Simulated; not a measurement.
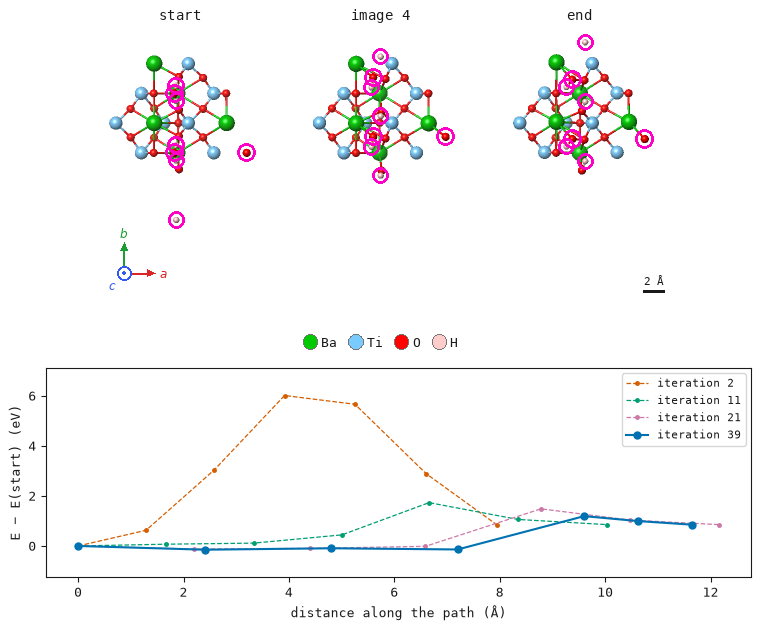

A nudged-elastic-band calculation for H2O on BaTiO3(110) (33 atoms in the cell). Images are numbered from 0 (start) to 6 (end). The plot follows the band through its iterations. Style: ball-and-stick. Shown: the atoms within 6.5 Å of the middle of the path, along the c axis. The atoms that move most are ringed. Bonds to atoms that aren't drawn are left out.

Level of theory: DFT PBE-D3(BJ), scalar-relativistic, plane waves, PAW. Run with plane-wave cutoff 420 eV; k-point mesh 2 × 2 × 1; Gaussian smearing 0.02 eV; 5 atoms held fixed; 5 movable images; climbing image; force threshold 0.03 eV/Å; iteration limit 39; starting path by image-dependent pair potential.

### Did the band converge, and can the barrier be trusted?

The result isn't final. The band hadn't converged when the run stopped after 39 iterations. The barrier read from it is provisional, though the highest image hardly moved in the last two iterations. The first iteration put the highest image at 6.94 eV. Relative to the start the highest point is image 4 at +1.19 eV and the end lies at +0.85 eV, but the profile dips to −0.15 eV at image 1 on the way, so there may be more than one step; on an unconverged band the side maxima are provisional.

Limits of the set-up: the periodic images lie only 5.7 Å apart, so the values are limited by the cell's size.

The run took 60 min on 4 threads of Arm Neoverse V2, on a shared host, peak memory 4.7 GiB.

PAW datasets: the set soft_1.
